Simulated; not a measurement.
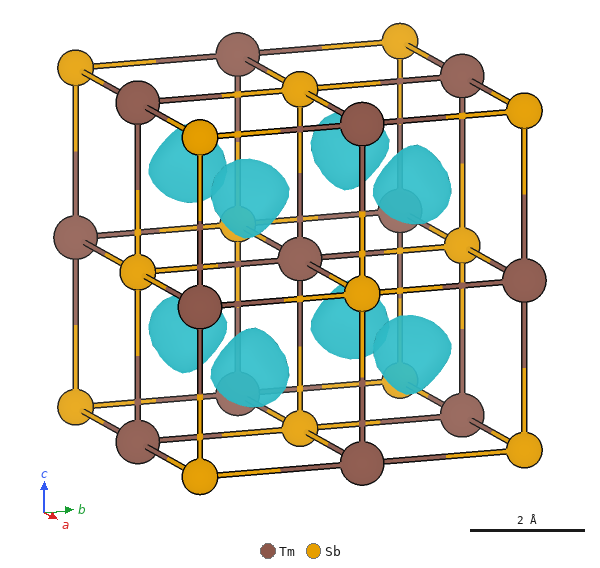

Crystal voids of TmSb (Fm-3m, No. 225): the teal surface encloses the regions where the procrystal electron density, the sum of the densities of spherically averaged neutral Hartree-Fock atoms, is below 0.01 e/bohr³ (1×1×1 cells, view slightly off an axis). No self-consistent density enters. Pale faces close the region where the drawn box cuts it. From Rb on the atoms have core potentials, so only their outer electrons count. The usual level for crystal voids is 0.002 e/bohr³; this crystal has almost no region below it, so a higher level is used, which marks the interstitial space of lowest density.

Origin of the cell: a calculation's input that goes back to an entry of the Crystallography Open Database (an earlier step may have relaxed or displaced it).

```
Tm Sb
1.0
     6.10540    0.00000    0.00000
     0.00000    6.10540    0.00000
     0.00000    0.00000    6.10540
Tm Sb
4 4
Direct
  0.50000 0.00000 0.00000
  0.50000 0.50000 0.50000
  0.00000 0.00000 0.50000
  0.00000 0.50000 0.00000
  0.00000 0.00000 0.00000
  0.00000 0.50000 0.50000
  0.50000 0.00000 0.50000
  0.50000 0.50000 0.00000
```

What share of the cell is void by this measure?

Answer. The voids take about 4.8 % of the cell (11 Å³ of 227.6 Å³) and are bounded by about 48 Å² of surface per cell.

Are the voids connected in the whole crystal?

Answer. They are isolated pockets that do not connect across cells.

How low does the density fall, and where?

Answer. To about 0.0083 e/bohr³ near 0.25, 0.25, 0.25 (fractional), 2.6 Å from the nearest nucleus.

At what density do the voids first join through the crystal?

Answer. At about 0.012 e/bohr³, as a three-dimensional network.

The calculation behind this (2 atoms in its input) took 10 min of wall time on one thread of Arm Neoverse V2. Launch command: `dft run input.yaml --threads 1 --pin off --max-ram 3072MiB --backend cpu --events-out ev --progress --plain --runs-dir out`. The host was shared with other jobs. The program was a development build.
